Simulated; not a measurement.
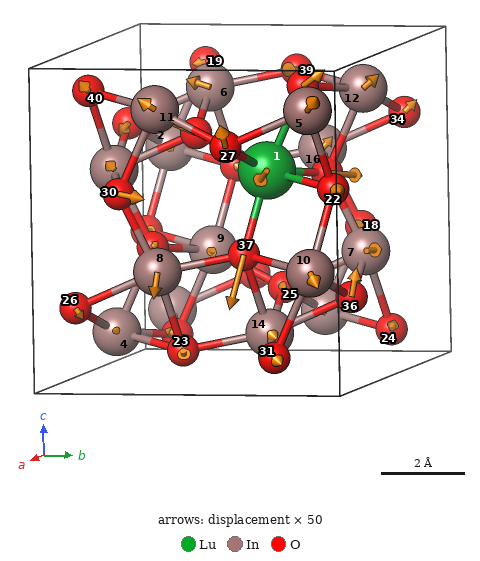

This is a relaxation of a defect cell of composition LuIn15O24. The starting structure is drawn; orange arrows show the displacements, magnified 50 times.

A ball-and-stick model of the cell of the calculation, seen slightly off an axis.

Theory: DFT PBEsol, scalar-relativistic, plane waves, PAW. (plane-wave cutoff 420 eV; k-point mesh 2 × 2 × 2; occupations gaussian; smearing width 0.02 eV; mesh shifted by (0.5, 0.5, 0.5); no spin polarisation; atoms relaxed in a fixed cell; force threshold 0.03 eV/Å; at most 40 steps)

Q: Which element moves most?

A: Oxygen: up to 0.028 Å, against 0.016 Å for lutetium.

Q: What did the optimiser do to the structure, and how much energy did it gain?

A: The largest moves, 0.028 Å, are those of O atoms. Largest moves by element: O 0.028 Å, Lu 0.016 Å, In 0.015 Å. The lattice vectors keep their values. Near-neighbour distances that change, for instance: In–Lu 3.124 → 3.155 Å, Lu–O 2.258 → 2.282 Å, Lu–O 2.131 → 2.152 Å, In–O 2.258 → 2.239 Å. Over 2 geometry steps the energy falls by 30.5 meV per cell of the calculation. The largest force component goes from 0.33 to 0.021 eV/Å. Cost: 21 s on 8 threads of Arm Neoverse V2, on a shared host, peak memory 1.5 GiB.

Limits of the set-up: the periodic images lie only 8.0 Å apart, so the values are limited by the cell's size.
